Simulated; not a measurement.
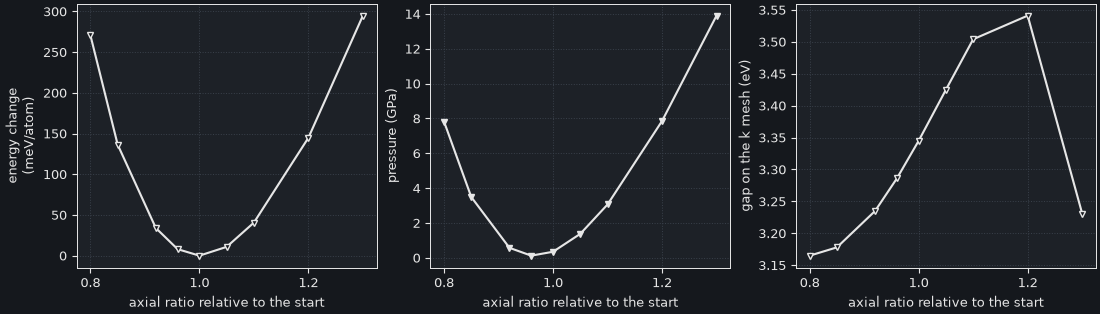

Caption: Energy change, pressure and gap on the k mesh against relative axial ratio for MgO, space group P6_3mc (No. 186).

The energy change is 271 meV/atom at relative axial ratio 0.80 and 295 meV/atom at 1.30; the lowest computed point is at relative axial ratio 1.00 (0 meV/atom), in a single well. The pressure goes from 7.8 GPa at relative axial ratio 0.80 to 13.9 GPa at 1.30, not monotonically, with a low of 0.1 GPa at 0.96. The gap on the k mesh stays open and runs from 3.165 eV at relative axial ratio 0.80 to 3.231 eV at 1.30, with its largest value, 3.541 eV, at 1.20.

How it was computed, with an electronic-structure code: deformation of a crystal at fixed volume, lengths along the axis scaled against those across it, fractional coordinates fixed, by plane-wave density functional theory with PAW datasets, free energies less that of the undisturbed cell, pressure positive in compression; scalar-relativistic. Level: PBEsol, no spin polarisation.

- wave cutoff: 420 eV
- k mesh: 9×9×6
- occupations: Gaussian
- smearing width: 0.05 eV
- k shift: (0, 0, 0) (mesh steps)
- start: as given
- path: axial
- axis direction: (0, 0, 1) (Cartesian unit vector)

The given structure:
```yaml
crystal:
  lattice:
    - [3.30779, 0.00000, 0.00000]
    - [-1.65389, 2.86463, 0.00000]
    - [0.00000, 0.00000, 4.98288]
  atoms:
    - { symbol: Mg, position: [0.33333, 0.66667, 0.00216] }
    - { symbol: Mg, position: [0.66667, 0.33333, 0.50216] }
    - { symbol: O, position: [0.33333, 0.66667, 0.40244] }
    - { symbol: O, position: [0.66667, 0.33333, 0.90244] }
```

Note: odd k mesh can miss points on the zone edge; reference crystal is not relaxed; the atomic fractions, and in a volume scan the shape, are frozen while scaling, which makes layered, chain and framework solids too stiff.

Run times: 9 of the runs behind this (PBEsol single point; inputs of 4 atoms) took 1.2 to 1.5 s of wall time each (median 1.3 s), on one thread (processor not recorded). The program was a development build.
